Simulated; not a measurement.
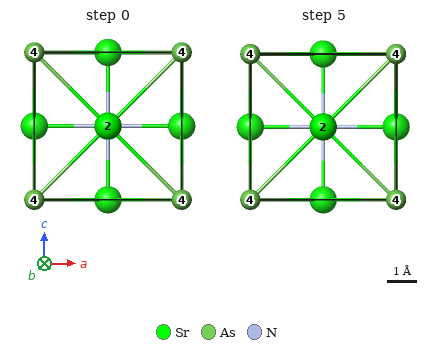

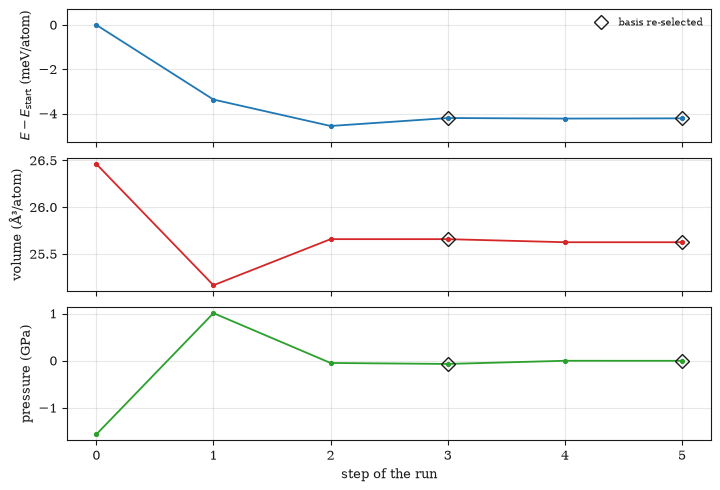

First and last geometry of a relaxation of solid Sr3AsN (set up in Pm-3m), with the history of the run. The picture is a ball-and-stick view of the cell of the calculation, seen along the b axis.

These are results of DFT PBEsol, scalar-relativistic, plane waves, PAW, not measurements.

The input:
```yaml
crystal:
  lattice:
    - [5.09566939, 0.0, 0.0]
    - [0.0, 5.09566939, 0.0]
    - [0.0, 0.0, 5.09566939]
  atoms:
    - { symbol: Sr, position: [0.0, 0.5, 0.5] }
    - { symbol: Sr, position: [0.5, 0.0, 0.5] }
    - { symbol: Sr, position: [0.5, 0.5, 0.0] }
    - { symbol: As, position: [0.0, 0.0, 0.0] }
    - { symbol: "N", position: [0.5, 0.5, 0.5] }
basis:
  ecutwfc: 420
kpoints:
  mp_grid: { grid: [8, 8, 8] }
hamiltonian:
  xc: pbesol
scf:
  occupations: { method: gaussian, width: 0.02 }
output:
  forces: true
  stress: true
  eigenvalues: true
  write_density: true
  write_potential: true
  elf: true
  volumetric_format: npy
relax:
  adjacent_minimum: "off"
  f_tol: 0.005
  max_steps: 80
  cell: { stress_tol: 0.05 }
```

Command:
```bash
dft run input.yaml --threads 4 --pin off --max-ram 9216MiB --backend cpu --events-out ev --progress --plain --runs-dir out
```

Question: Read the history and describe the run.

Answer: It converged. The atoms keep their places relative to the cell (all moves are under 0.005 Å). The drawn cell changes as follows: a = b = c 5.096 → 5.041 Å (−1.1 %); the volume changes by −3.2 %. Some distances before and after: Sr1–As4 3.603 → 3.565 Å, Sr1–Sr2 3.603 → 3.565 Å, Sr1–N5 2.548 → 2.521 Å. The space group stays Pm-3m (No. 221). Over 3 accepted moves (5 points after the start) the energy falls by 4.2 meV per atom. All forces vanish by symmetry, so only the cell relaxes. The pressure goes from −1.56 to 0.00 GPa. The SCF was repeated twice at an unchanged geometry on a basis and grid sized afresh for the cell, which shifted the energy by 0.4 meV per atom at most. The run took 15 s on 4 threads of Arm Neoverse V1, on a shared host, peak memory 0.52 GiB.

```tsv
step	E − E(0), meV/atom	pressure, GPa	volume, Å³/atom	note
0	0.00	-1.56	26.463	
1	-3.37	1.01	25.165	
2	-4.56	-0.05	25.659	
3	-4.20	-0.07	25.659	same geometry, new basis
4	-4.22	0.00	25.626	
5	-4.21	0.00	25.626	same geometry, new basis
```
